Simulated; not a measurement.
A periodic structure is given below.

```xyz
8
Lattice="5.6172 0.0000 0.0000 -2.8086 4.8646 0.0000 0.0000 0.0000 5.1850" Properties=species:S:1:pos:R:3 pbc="T T T"
Zr    1.8722    0.0000    0.0000
Zr    0.9361    1.6214    2.5925
Zr   -0.9361    1.6214    0.0000
Zr    3.7450    0.0000    2.5925
Zr    1.8725    3.2433    0.0000
Zr   -1.8725    3.2433    2.5925
O     0.0000    3.2431    1.2962
O     2.8086    1.6215    3.8887
```

Work out the structure from the coordinates.

Its composition is Zr$_{3}$O. It is primitive hexagonal, space group P6_322 (No. 182). Cell content: 6 Zr, 2 O, that is 2 formula units. Within bonding distance, the neighbour counts come to Zr 14 and O 6.

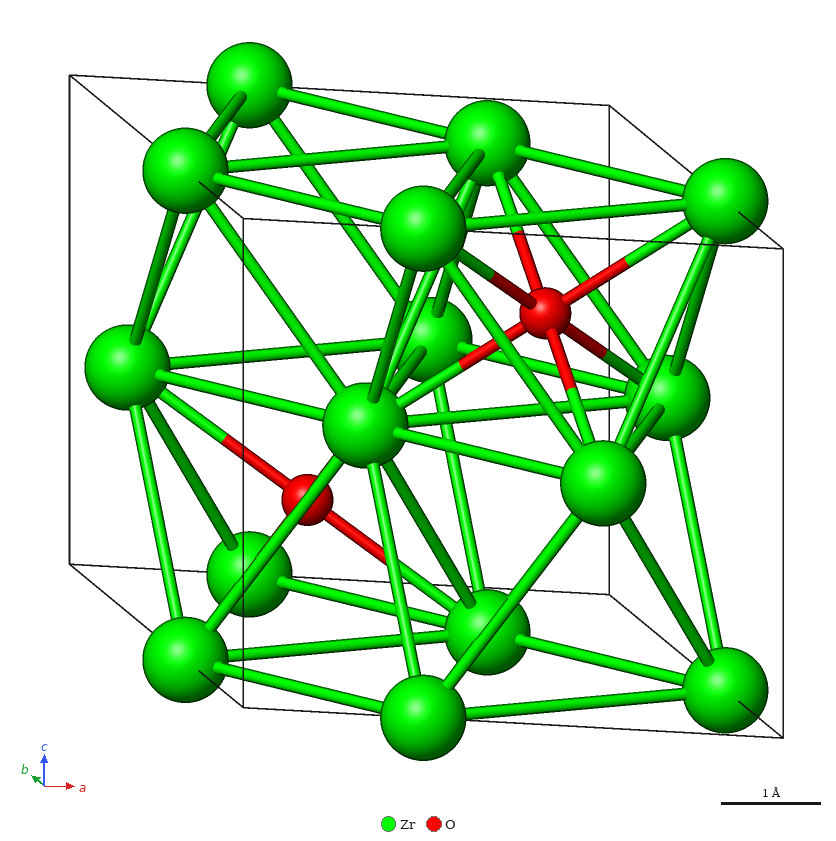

Crystal structure, ball-and-stick style, seen slightly off an axis. The wireframe shows the conventional unit cell. Colours: zirconium green, oxygen red.

Starting structure: a structure as deposited in the Crystallography Open Database. Earlier steps of the study may have refined or changed the cell and positions. It went into a calculation with the program.

The run behind this (8 atoms in its input) took 2 min on 4 threads (processor not recorded). The program was a development build.
